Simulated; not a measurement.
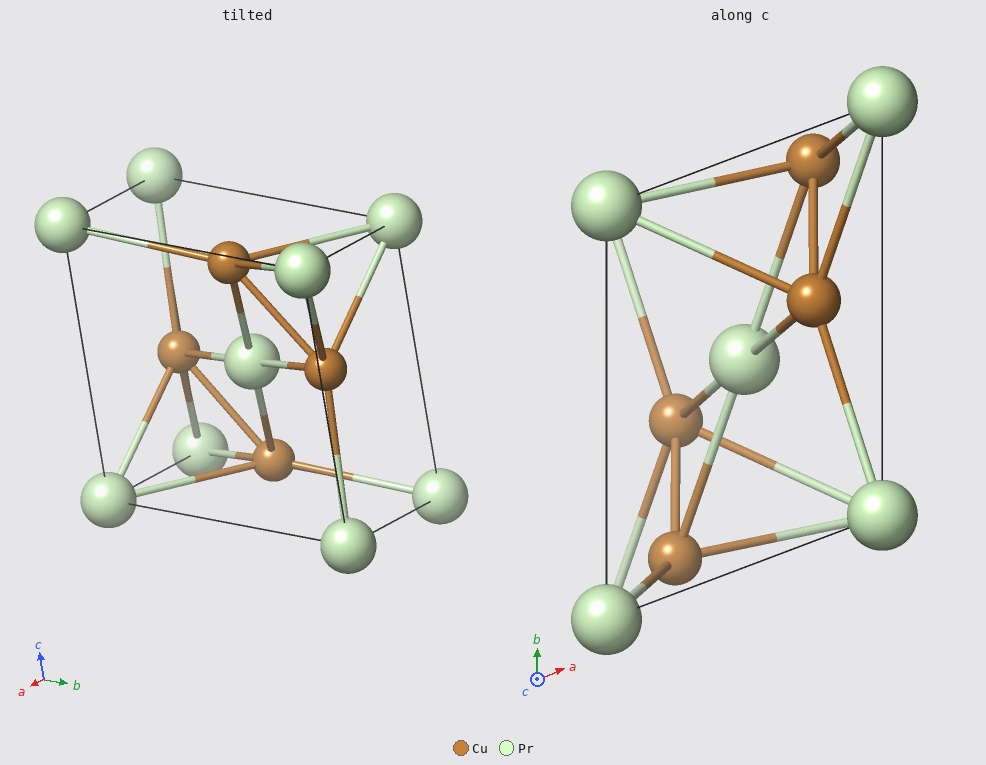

Structure drawing (ball-and-stick), viewed slightly off an axis and along the c axis. Thin lines show the unit cell, with boundary atoms drawn in all their periodic places. Cell: a = 4.361 Å, b = 5.721 Å, c = 5.721 Å, α = 81.24°, β = 67.60°, γ = 67.60°.

The compound is PrCu$_{2}$. Strictly the space group is Imma (No. 74, within 0.01 Å). It is a distorted form of a primitive hexagonal structure, space group P6/mmm (No. 191) within 0.25 Å: AlB₂ type. The cell comprises 2 formula units: 2 Pr, 4 Cu. Cu bonds to six Pr and three Cu (about 3.1 Å to Pr, 2.5 Å to Cu). Pr is coordinated by twelve Cu at about 3.1 Å. The bonds build a three-dimensional framework.

The cell started as a structure listed in the Materials Project. Earlier steps of the study, as a rule a relaxation of our own, may have changed the cell and positions, so they can lie some per cent off the listed ones. It was run through an electronic-structure code as a DFT input.

Run time: a run of the PBE+U single point behind this (6 atoms in its input) took 12 s (wall time) on 4 threads of Arm Neoverse V2, with a peak memory of 0.75 GiB. The host was shared, so the time is rough. The program was a development build.
